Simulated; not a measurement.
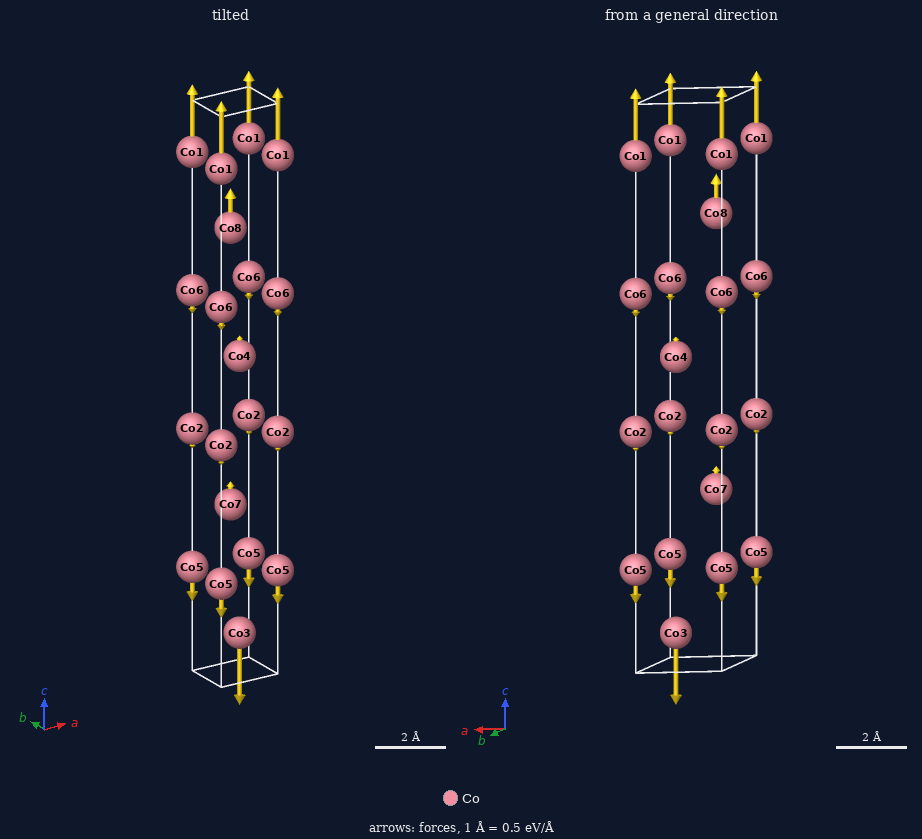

An orthographic spheres-only view of the structure, slightly off an axis and from a general direction. The lines enclose the simulation cell; boundary atoms appear with their images. The arrows are the computed forces on the atoms.

System: Co. Calculation details: DFT PBE, scalar-relativistic, plane waves, PAW; 420 eV cutoff, a 21×21×3 sampling of the Brillouin zone, Gaussian smearing of 0.15 eV, collinear spins.

**Could this be the end point of a relaxation?**

No. The atoms still feel forces of up to about 0.84 eV/Å, far above a usual threshold of 0.01 to 0.03 eV/Å.

Origin of the cell: a structure listed in the Materials Project. The crystal was then opened or pressed together across a cut. It was the input of a calculation with the program.

Cost: the PBE single point behind this (8 atoms in its input) took 3.7 min on 2 threads of Intel Xeon Platinum 8259CL (Skylake/Cascade Lake), with a peak memory of 1.7 GiB. The host was shared with other jobs. The program was a development build.
